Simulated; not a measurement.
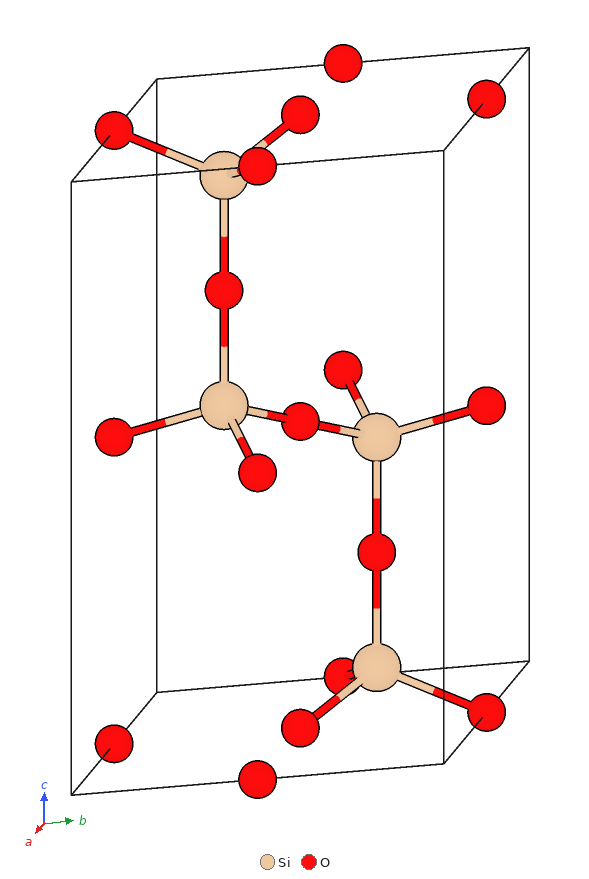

Ball-and-stick drawing of the structure, looking slightly off an axis. The lines enclose the conventional unit cell; boundary atoms appear with their images.

Pairs joined by sticks: O–Si up to 2.05 Å (cut-off distances).

Q: Work out the formula from the picture.

A: SiO$_{2}$. The cell holds 4 Si, 8 O, counting shared atoms by their share.

Q: What surrounds each Si atom?

A: Each Si has four O in a tetrahedral arrangement.

Q: Which atoms are bonded to O?

A: Two Si in a linear arrangement.

Q: What is the topology of the bonding, in broad terms?

A: The bonds build a three-dimensional framework.

It derives from a structure based on an entry of the Crystallography Open Database. The cell was then strained or its atoms displaced on purpose. It was relaxed at fixed volume with the program, DFT PBE, scalar-relativistic, plane waves, PAW.

At this level of theory the cell isn't at rest (stretched, at -4 GPa), so its distances can differ from those at equilibrium, the more so the softer the solid.

The PBE fixed-volume relaxation behind this (12 atoms in its input) needed 16 s (wall time) on 2 threads of Arm Neoverse V1. Command: `dft run input.yaml --threads 2 --pin off --max-ram 5120MiB --backend cpu --events-out ev --progress --plain --runs-dir out`. The host was shared with other jobs. The program was a development build.
